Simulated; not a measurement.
# Energy of BaTiO3 along a shift of atoms along one path

System: BaTiO3 (Amm2, 5 atoms in the cell).
Method: DFT PBE, scalar-relativistic, plane waves, PAW, no spin polarisation.

The 8 runs differ only in the geometry, by a shift of atoms along one path in a fixed cell. The shift s is measured from run 5: O3 moves along the Cartesian direction (0.00, −0.71, −0.71). The structure derives from an entry of the Crystallography Open Database.

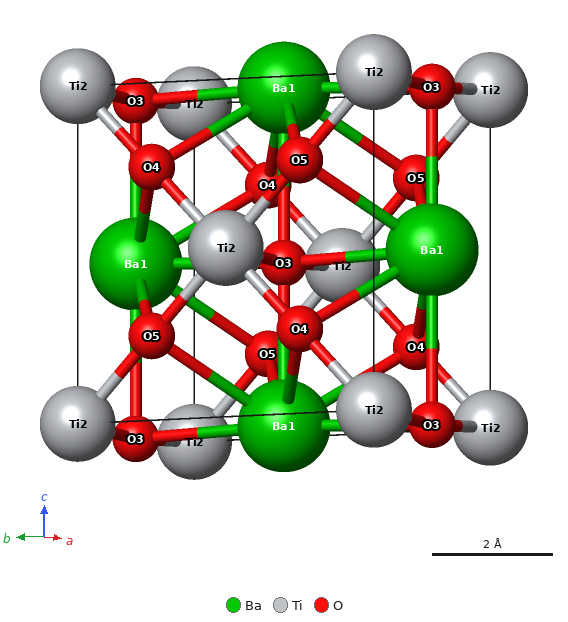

Figure 1. The structure of run 5 (ball-and-stick view of the cell 2 times as large as that of the calculation, set on its symmetry axes, seen at an oblique angle; atoms are numbered from 1 in the order of the input).

## Input of run 5
```yaml
crystal:
  lattice:
    - [4.0192501416, 0.0, 0.0]
    - [0.0, 4.0192501416, 0.0]
    - [0.0, 0.0, 4.0192501416]
  atoms:
    - { symbol: Ba, position: [0.5, 0.5, 0.5] }
    - { symbol: Ti, position: [0.0, 0.0, 0.0] }
    - { symbol: O, position: [0.5, -0.0175930026, -0.0175930026] }
    - { symbol: O, position: [0.0, 0.5, 0.0] }
    - { symbol: O, position: [0.0, 0.0, 0.5] }
basis:
  ecutwfc: 420
kpoints:
  mp_grid: { grid: [8, 8, 8] }
hamiltonian:
  xc: pbe
scf:
  occupations: { method: gaussian, width: 0.05 }
output:
  forces: true
  stress: true
  eigenvalues: true
```

Command:
```bash
dft run input.yaml --threads 1 --pin off --max-ram 2560MiB --backend cpu --events-out ev --progress --plain --runs-dir out
```

Run 3 differs from it as follows:
```diff
-    - { symbol: O, position: [0.5, -0.0175930026, -0.0175930026] }
+    - { symbol: O, position: [0.5, 0.007037201, 0.007037201] }
```

## Results, with one run withheld

| run | shift s of O3 (Å) | free energy per atom, from the lowest run given (meV) | pressure (GPa) | gap on the mesh (eV) | force along the path (eV/Å) |
| --- | --- | --- | --- | --- | --- |
| 1 | −0.3000 | 19.54 | 0.16 | 1.74 | 1.099 |
| 2 | −0.2200 | 5.70 | 0.05 | 1.77 | 0.638 |
| 3 | −0.1400 | ? | ? | ? | ? |
| 4 | −0.0400 | 0.00 | 0.01 | 1.78 | −0.314 |
| 5 | 0.0000 | 3.37 | 0.04 | 1.77 | −0.529 |
| 6 | 0.0400 | 8.47 | 0.07 | 1.76 | −0.750 |
| 7 | 0.0600 | 11.70 | 0.10 | 1.76 | −0.863 |
| 8 | 0.0800 | 15.39 | 0.13 | 1.75 | −0.980 |

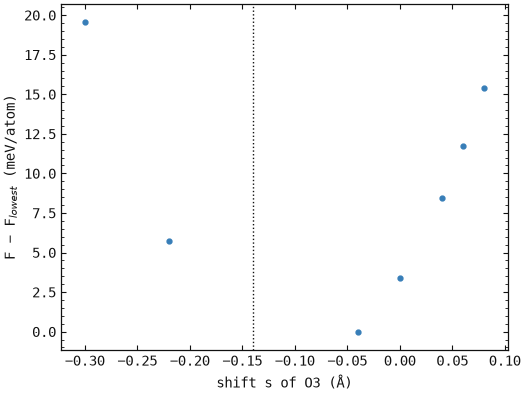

Figure 2. Free energy per atom of the runs given; the dotted line marks run 3.

What should run 3 give?

A cubic polynomial in the coordinate, fitted to the 7 runs given, misses them by at most 0.05 meV per atom. With x = s + 0.0543, it reads F = −0.86388 + 49.257 x + 534.25 x² − 16.626 x³ (meV per atom). At run 3 it gives −1.15 meV per atom, and the run itself gives −1.05. The slope of the fit gives a force −dF/ds of 0.213 eV/Å along the path (summed over the atoms that move), and the printed forces give 0.209 eV/Å. The fit has its minimum at s = −0.1003 Å. The gap on the mesh lies between 1.74 eV (run 1) and 1.78 eV (run 3); run 3 has 1.78 eV. These are gaps of this functional on this mesh, which can miss the band edges; they aren't the measured gap.

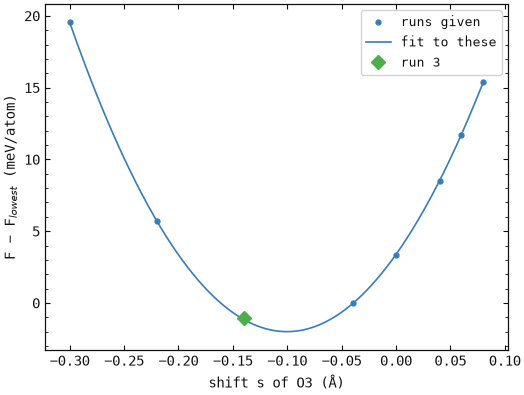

Figure 3. The fit and the withheld run.

## Output, shortened to warnings, some set-up lines, iterations and results (run 3)
```
Basis set: ecut = 420 eV, 1309 PW (Γ), exchange–correlation on 54×54×54 points (8 copies of the dense FFT grid, shifted against one another)
Symmetry: 4 space group operations
k-points: 105 of 512 (time reversal used)
Initial density: superposition of atomic densities (neutral atoms: chi_scale 0, normalization atom), corrected by the library's trained network
[...]
SCF iter   1: F=—  HF=-10159.561055 eV  |F-HF|=—  |Δ(HF+E_count)|=         —  Δρ=1.58e-3  dr2=8.78e-4  ethr=1.77e-3  ⟨swp⟩=6.0  Hψ=12983  notcnv=0
SCF iter   2: F=—  HF=-10159.561339 eV  |F-HF|=—  |Δ(HF+E_count)|=   2.85e-4  Δρ=7.62e-4  dr2=2.16e-4  ethr=2.20e-6  ⟨swp⟩=2.1  Hψ=5285  notcnv=0
SCF iter   3: F=—  HF=-10159.561473 eV  |F-HF|=—  |Δ(HF+E_count)|=   1.34e-4  Δρ=1.07e-4  dr2=1.30e-5  ethr=5.39e-7  ⟨swp⟩=2.9  Hψ=4223  notcnv=0  defer=2
SCF iter   4: F=—  HF=-10159.562268 eV  |F-HF|=—  |Δ(HF+E_count)|=   7.95e-4  Δρ=4.37e-5  dr2=8.74e-7  ethr=3.25e-8  ⟨swp⟩=2.0  Hψ=4507  notcnv=0  defer=4
SCF iter   5: F=-10159.562268 eV  HF=-10159.562268 eV  |F-HF|=8.88e-9  |Δ(HF+E_count)|=   1.10e-7  Δρ=8.05e-6  dr2=3.47e-8  ethr=2.18e-9  ⟨swp⟩=2.1  Hψ=4291  notcnv=0  defer=4
SCF iter   6: F=-10159.562268 eV  HF=-10159.562268 eV  |F-HF|=2.67e-10  |Δ(HF+E_count)|=   4.95e-9  Δρ=3.50e-6  dr2=4.09e-9  ethr=8.67e-11  ⟨swp⟩=6.9  Hψ=12642  notcnv=0
SCF 1 converged in 6 iterations: F = -10159.562268 eV  dr2 = 4.09e-9
SCF converged after 6 iterations
Free energy (F): -10159.562268 eV
Harris-Foulkes:  -10159.562268 eV  (|F-HF|=2.67e-10)
Internal energy: -10159.562268 eV  (E = F + TS)
E sigma→0 (E₀):  -10159.562268 eV
Fermi energy:    11.019986 eV
--- Per-component energies (eV) ---
  E_band       = -147.414497
  E_kinetic    = 968.485076
  E_local      = -2108.720267  (includes V_loc(G=0)·N_el)
  E_nonlocal   = 203.319633
  E_hartree    = 821.839703
  E_xc         = -491.133989
  E_vxc        = -545.684292  (∫ρ·V_xc dr)
  E_paw        = -6744.222940  (= ΣΔE_a)
  E_vpaw       = -308.502786  (= ΣTr[D̂ρ^β])
  E_aug_tail   = 0.007367  (compensation charges beyond the density's cutoff)
  E_ewald      = -2809.136851
  E_smearing   = -0.000000  (= −TS)
  E_closure    = 0.000000  (closes the sum)
  Σ components = -10159.562268   (vs F -10159.562268, Δ=0.00e0)
--- Forces (eV/Å), atoms counted from 1 ---
  atom   1  Ba     0.00000000     0.01604641     0.01604641
  atom   2  Ti     0.00000000     0.02076402     0.02076402
  atom   3  O      0.00000000    -0.14778538    -0.14778538
  atom   4  O      0.00000000     0.12794861    -0.01697292
  atom   5  O      0.00000000    -0.01697292     0.12794861
  max |Σ_I F_I| component: 7.41e-7 eV/Å
--- Stress (GPa, compression-positive) ---
       -0.006673       0.000000      -0.000000
        0.000000       0.013813       0.007462
        0.000000       0.007462       0.013813
  P = ⅓ Tr σ = 0.0070 GPa (0.070 kbar)
```

Time and hardware: 8 timed runs behind this (PBE single point; inputs of 5 atoms) needed 18 to 19 s of wall time each (median 18 s), on one thread of Arm Neoverse V2. The hosts were shared, and the program was a development build.
